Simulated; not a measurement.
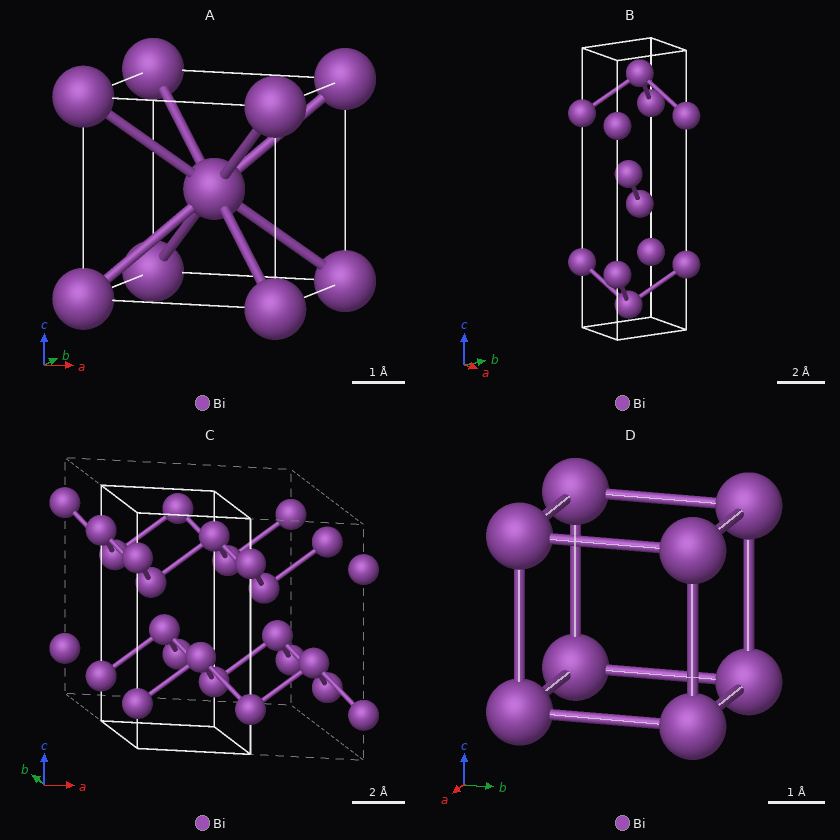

Four structures of Bi, each relaxed to rest (conventional cells in solid outline, small ones repeated, each panel with its own scale). Method: DFT PBE, scalar-relativistic, plane waves, PAW, without spin polarisation.

Question: Name the structure in each panel.

Answer: A: body-centred cubic (W type), Im-3m; B: α-arsenic (A7) type, R-3m; C: 4 atoms a cell on a primitive hexagonal lattice, P-3m1; D: simple cubic (α-Po type), Pm-3m.

Question: Rank them by energy, lowest first.

Answer: B, then D (+39 meV/atom), C (+47 meV/atom) and A (+129 meV/atom), energies at zero smearing.

Question: Collect the results in a table.

Answer:
| panel | structure | E − E(lowest) (meV/atom) | volume (Å³/atom) | gap (eV) |
| --- | --- | --- | --- | --- |
| B | R-3m | 0 | 36.9 | metal |
| D | Pm-3m | 39 | 35.2 | metal |
| C | P-3m1 | 47 | 41.8 | metal |
| A | Im-3m | 129 | 31.6 | metal |

Some of these may be structure types tried for this composition rather than known phases, and the most stable form need not be among them. Gaps are taken on the k-mesh, the band path or extra points of each run.

Timing: 4 timed runs behind this (PBE cell relaxation) took 14 s to 3.5 min of wall time each, on one thread of various Arm Neoverse and Intel Xeon processors (where recorded). Some hosts were shared with other jobs. The program was a development build.
